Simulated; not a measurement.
## Electronic structure of Al$_{5}$In$_{4}$Sb$_{8}$ (cell with a defect) in real space

Input file:

```
crystal:
  lattice:
    - [-4.4775490543, -4.4775490543, -6.3307047682]
    - [4.4775490543, -4.4775490543, 6.3307047682]
    - [-4.4775490543, 4.4775490543, 6.3307047682]
  atoms:
    - { symbol: Al, position: [0.5, 0.0, 0.5] }
    - { symbol: Al, position: [0.5, 0.5, 0.0] }
    - { symbol: Al, position: [1.0, 0.0, 0.0] }
    - { symbol: Al, position: [1.0, 0.5, 0.5] }
    - { symbol: In, position: [0.0, 0.0, 0.5] }
    - { symbol: In, position: [0.0, 0.5, 0.0] }
    - { symbol: In, position: [0.5, 0.0, 0.0] }
    - { symbol: In, position: [0.5, 0.5, 0.5] }
    - { symbol: Sb, position: [0.75, 0.8667466713, 0.1167466713] }
    - { symbol: Sb, position: [0.75, 0.3667466713, 0.6167466713] }
    - { symbol: Sb, position: [0.25, 0.8667466713, 0.6167466713] }
    - { symbol: Sb, position: [0.25, 0.3667466713, 0.1167466713] }
    - { symbol: Sb, position: [0.25, 0.3832533287, 0.6332533287] }
    - { symbol: Sb, position: [0.25, 0.8832533287, 0.1332533287] }
    - { symbol: Sb, position: [0.75, 0.3832533287, 0.1332533287] }
    - { symbol: Sb, position: [0.75, 0.8832533287, 0.6332533287] }
    - { symbol: Al, position: [-0.0047018267, 0.2435715577, 0.2455379097], spin: 1.0 }
basis:
  ecutwfc: 420
  xc_grid: 2
kpoints:
  mp_grid: { grid: [3, 3, 3], shift: [0.0, 0.0, 0.0] }
hamiltonian:
  xc: pbesol
scf:
  occupations: { method: gaussian, width: 0.02 }
output:
  forces: true
  stress: false
  eigenvalues: true
  populations: true
  write_density: true
  write_potential: true
  elf: true
  volumetric_format: npy
magnetization:
  spin_polarized: true
relax:
  adjacent_minimum: "off"
  f_tol: 0.02
  max_steps: 60
```

Run with:

```sh
dft run input.yaml --threads 4 --pin off --max-ram 8192MiB --backend cpu --events-out ev --progress --plain --runs-dir out
```

The fields are those of the relaxed geometry.

The program warned that a starting moment wasn't kept; spin-polarised, but the moments vanished.

These are results of DFT PBEsol, scalar-relativistic, plane waves, PAW, not measurements.

In a PAW calculation such maps are meaningful between the atoms, not at the nuclei.

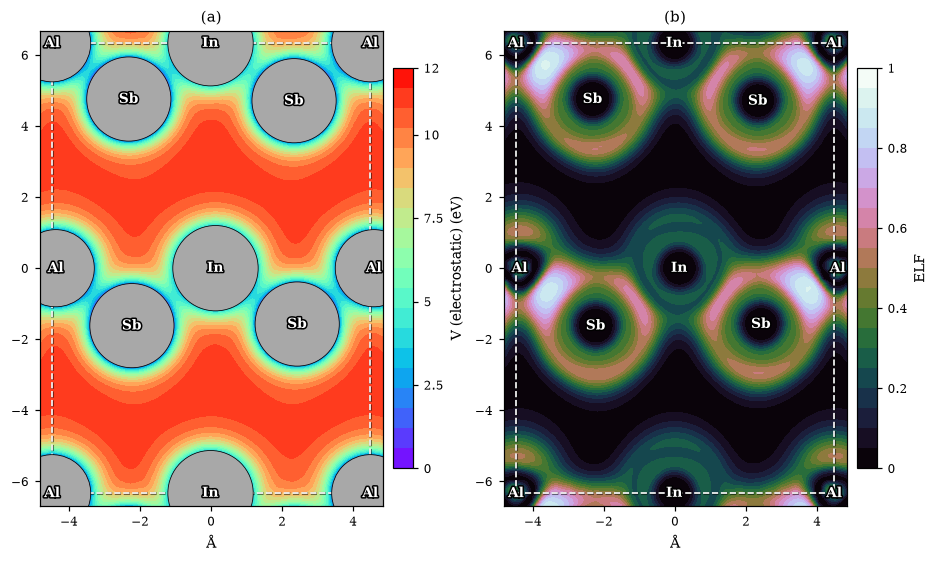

Figure 1. (a) electrostatic potential energy of an electron; (b) electron localisation function on the (011) plane of the calculation cell. Grey discs cover the atomic cores in the potential map.

Question: Interpret the plot.

Answer: Atoms in the plane: Al, In and Sb.
Al–Sb (2.67 Å): the ELF peaks at about 0.90 between the atoms.
In–Sb (2.79 Å): the ELF peaks at about 0.65 between the atoms.
Al–Sb (2.69 Å): the ELF peaks at about 0.90 between the atoms.
In–Sb (2.85 Å): the ELF peaks at about 0.65 between the atoms.
Outside the cores the potential energy rises away from the atoms and is highest about 2.8 Å from the nearest atoms; its zero is arbitrary.

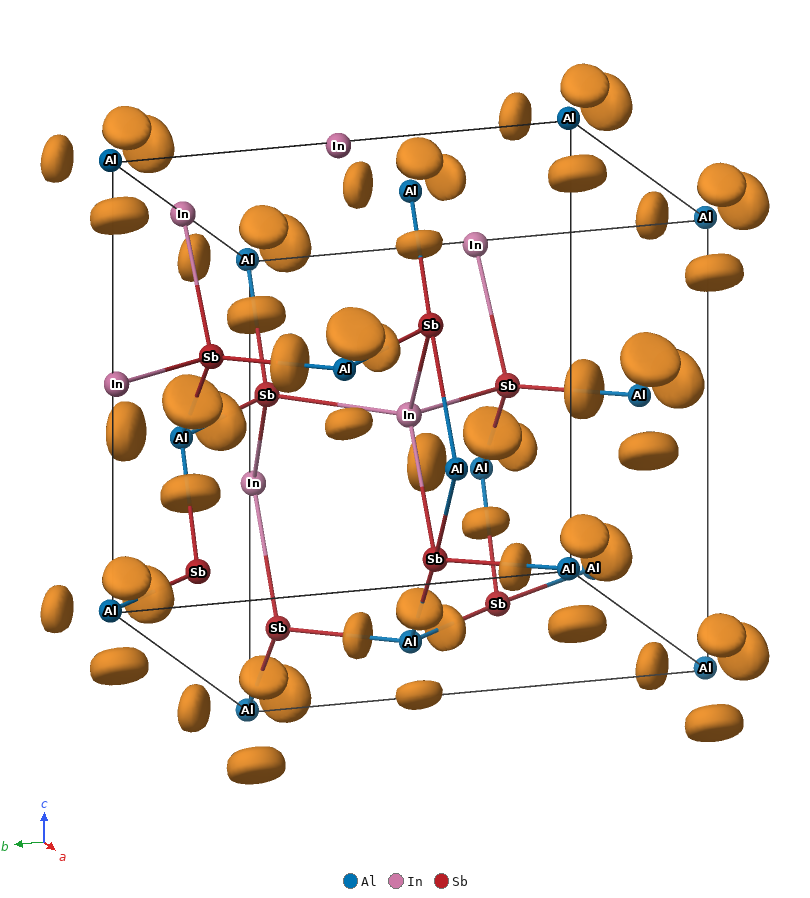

Figure 2. Isosurface of the ELF at 0.8 (orange), seen at an oblique angle. Only the valence region is drawn (cores and ρ < 0.01 e/Å³ removed). Sticks mark near contacts.

Question: Where are the electrons localised?

Answer: The surface consists of 16 regions between bonded Al–Sb atoms, counted in one cell of 17 atoms. Regions shared between cells count once. Along the contacts the grid gives the following. Al–Sb (2.65 Å): the ELF is about 0.80 at the midpoint.

Question: Does the calculation give a band gap?

Answer: It has no gap at the Fermi level in this calculation.

A run of the PBEsol relaxation behind this (17 atoms in its input) took 8.2 min on 4 threads of Arm Neoverse V1, with a peak memory of 2.2 GiB. The host was shared, and the program was a development build.
